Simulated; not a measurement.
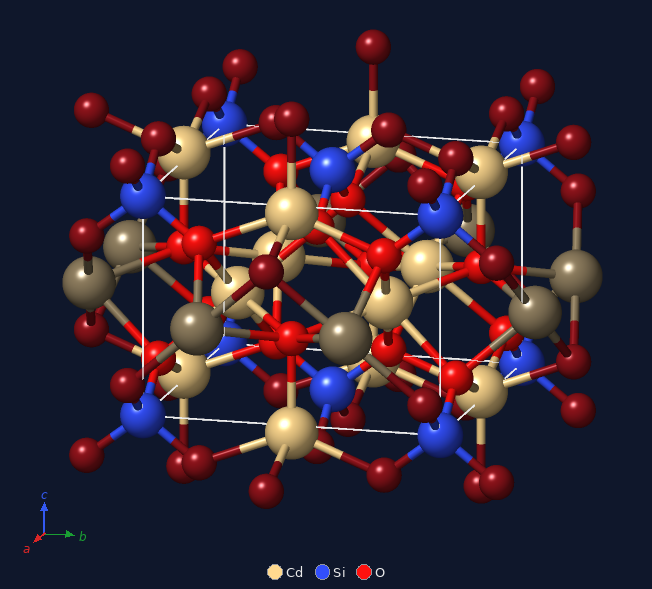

Drawn in the ball-and-stick manner and seen slightly off an axis. Atoms at the boundary of the conventional unit cell (the box) are drawn once for each face, edge or corner they touch. Atoms outside the box are added where they are bonded to one inside, in fainter colours.

Cell constants: a = 6.837 Å, b = 6.837 Å, c = 5.015 Å, α = 90.00°, β = 90.00°, γ = 90.00°.

The composition is Cd$_{3}$SiO$_{5}$.

Identify the space group.

Answer. P4/nmm (No. 129), with Cd on 2c, Cd on 4e, Si on 2a, O on 2c and O on 8i.

What is the coordination of Si?

Answer. Four O in a tetrahedral arrangement at about 1.6 Å.

Describe the bonded network.

Answer. The bonds build a three-dimensional framework.

The structure comes from a structure listed in the Materials Project. Earlier steps of the study may have refined or changed the cell and positions. The program was used for an electronic-structure calculation on it.

At this level of theory the cell isn't at rest (compressed, at 4 GPa), so its distances can differ from those at equilibrium, the more so the softer the solid.

The PBE single point behind this (18 atoms in its input) needed 19 s (wall time) on one thread of Intel Xeon 6975P-C (Granite Rapids), with a peak memory of 0.71 GiB. The host was shared, so the time is rough. The program was a development build.
